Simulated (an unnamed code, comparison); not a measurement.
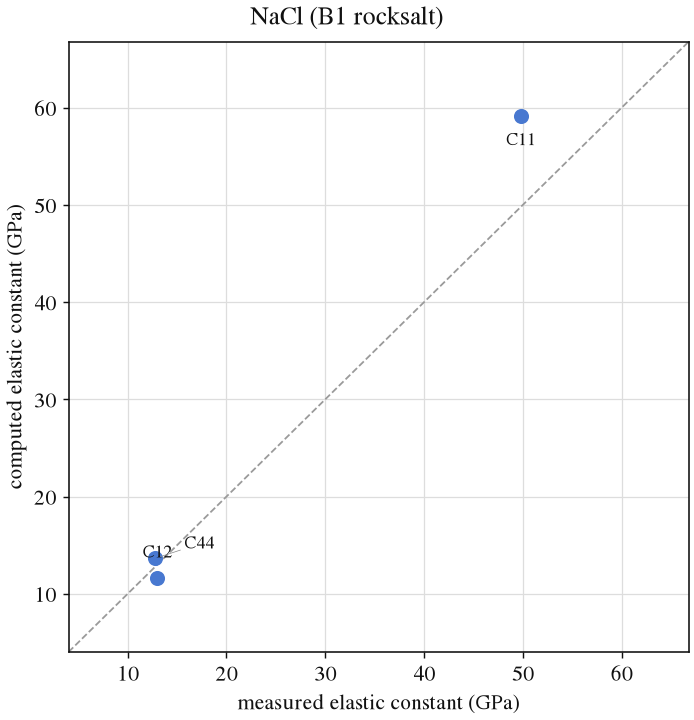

How it was computed, with the unnamed code: density functional and related methods for the ideal system with static nuclei, beside a published experiment.

measurement temperature 300 K; method r2SCAN; wave cutoff 500 eV; k mesh 8x8x8.

Cell as given: a = 3.974 Å, b = 3.974 Å, c = 3.974 Å, α = 60.00°, β = 60.00°, γ = 60.00°; 2 atoms.

Caption: Comparison of calculated and measured values of the elastic constant for NaCl (B1 rocksalt), space group Fm-3m (No. 225). The dashed line marks perfect agreement.

The measurement: earlier experiment; bulk crystal.

Where a cell is printed it is the start; the values come from the cell relaxed at the level named.

The mean deviation, computed less measured, is 2.96 GPa and the mean absolute deviation 3.88 GPa. The largest miss is that of C11: 59.20 computed against 49.80 GPa measured. The values, computed (measured): C11 59.20 (49.80); C12 11.62 (13.00); C44 13.65 (12.80).

Caveats: measured value quoted from an earlier experiment; about the measurement of C11: Literature value at room temperature; same elastic constant; room-temperature measurement against static calculation; about the measurement of C12: Literature value at room temperature; same elastic constant; room-temperature measurement against static calculation; about the measurement of C44: Literature value at room temperature; same elastic constant; room-temperature measurement against static calculation.

Notes kept with the whole set of runs made for this paper; some concern runs or levels that aren't shown here:
- Warning in the output of PBE, cutoff lowered to 240 eV elastic on 8×8×8: Warning: basis.ecutwfc = 240 eV is below the records' recommended 420 eV, and the density's cutoff is lower with it unless basis.ecutrho_ratio is high enough to keep the records' density cutoff: compare with a run at a higher cutoff
- The PBE, cutoff lowered to 240 eV energy-volume fit is poor and is not used.
- The levels marked 'coarse k mesh' or 'cutoff lowered' are unconverged on purpose, to show what the saving costs.
- The runs used are flagged as follows: the cutoff lies below the one recommended for the datasets (PBE, cutoff lowered to 240 eV elastic on 8×8×8).
- A check of the database entry that serves as start cell says: an axis about 0.4 % short against later determinations. It is no reference to that extent; relaxed levels don't depend on it.
- Finished on this crystal but giving none of the quantities compared: G0W0 on PBE, dielectric-dependent PBE0, r2SCANh, LC-wPBE.

Time and hardware: 14 of the runs behind this (unnamed code; inputs of 2 atoms) took 1.2 to 16 s of wall time each (median 3.9 s), on 1 to 4 threads of various Arm Neoverse and Intel Xeon processors. Of these: PBE cell relaxation (3 runs), 1.2 to 5 s each on one thread; PBE+D3(BJ) cell relaxation, 2.8 s on one thread; PBE elastic-constant run (3 runs), 2.3 to 7.2 s each on one thread; r2SCAN cell relaxation, 4 s on one thread; r2SCAN elastic-constant run, 16 s on one thread. Launch command of the longest: `dft run input.yaml --threads 1 --pin off --max-ram 2560MiB --backend cpu --events-out ev --progress --plain --runs-dir out`. The times give a sense of scale, and aren't a controlled comparison. The hosts were shared, and the unnamed code was a development build.
